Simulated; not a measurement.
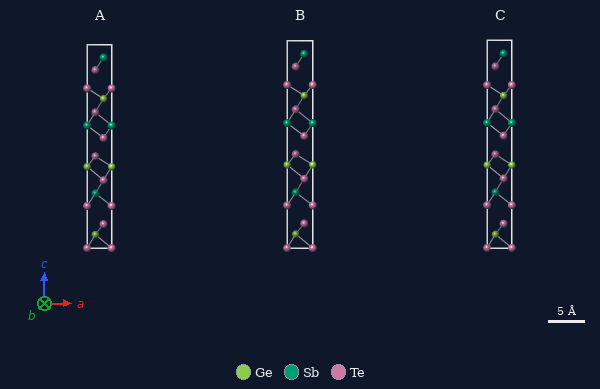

3 geometries from one relaxation of a crystal of GeSbTe₃ (set up in R3m), in shuffled order. Style: ball-and-stick. Shown: the conventional cell (3 times the calculation's cell), along the b axis. Lengths and directions refer to the drawn axes.

Case: relaxed functional: LDA.

Level of theory: DFT LDA, scalar-relativistic, plane waves, PAW. Set-up: plane-wave cutoff 420 eV; k-point mesh 12 × 12 × 12; occupations gaussian; smearing width 0.1 eV; no spin polarisation; cell and atoms relaxed; force threshold 0.01 eV/Å; at most 60 steps.

Question: Order the frames from highest to lowest energy.

Answer: B, A, C. They are steps 0, 1, 6, at +0.135 eV per cell of the calculation, +46.4 meV per cell of the calculation relative to the last. The atom that moves furthest relative to the cell is the Ge atom (0.038 Å along −c). By element the largest moves are Ge 0.038 Å, Te 0.036 Å, Sb 0.023 Å. The volume changes by −6.9 %, with a = b 4.207 → 4.057 Å (−3.6 %), c 29.614 → 29.644 Å (+0.1 %). Some distances before and after: Ge–Te 3.140 → 3.032 Å, Ge–Te 2.859 → 2.788 Å, Sb–Te 3.037 → 2.969 Å, Sb–Te 3.118 → 3.056 Å. The space group stays R3m (No. 160). After 5 accepted moves (6 points after the start) the energy has fallen by 0.135 eV per cell of the calculation. Largest force component: 0.26 eV/Å at the start, 0.0015 eV/Å at the end. The pressure goes from −3.50 to 0.00 GPa. At 1 point the geometry stayed and the basis and grid were re-selected for the new cell (energy shift of 2.3 meV per cell of the calculation at most each time).

Time and hardware: the LDA cell relaxation behind this (5 atoms in its input) took 17 min on one thread of Intel Xeon at 2.7 GHz, with a peak memory of 1.1 GiB. Command: `dft run input.yaml --threads 1 --pin off --max-ram 2560MiB --backend cpu --events-out ev --progress --plain --runs-dir out`. The host was shared with other jobs. The program was a development build.
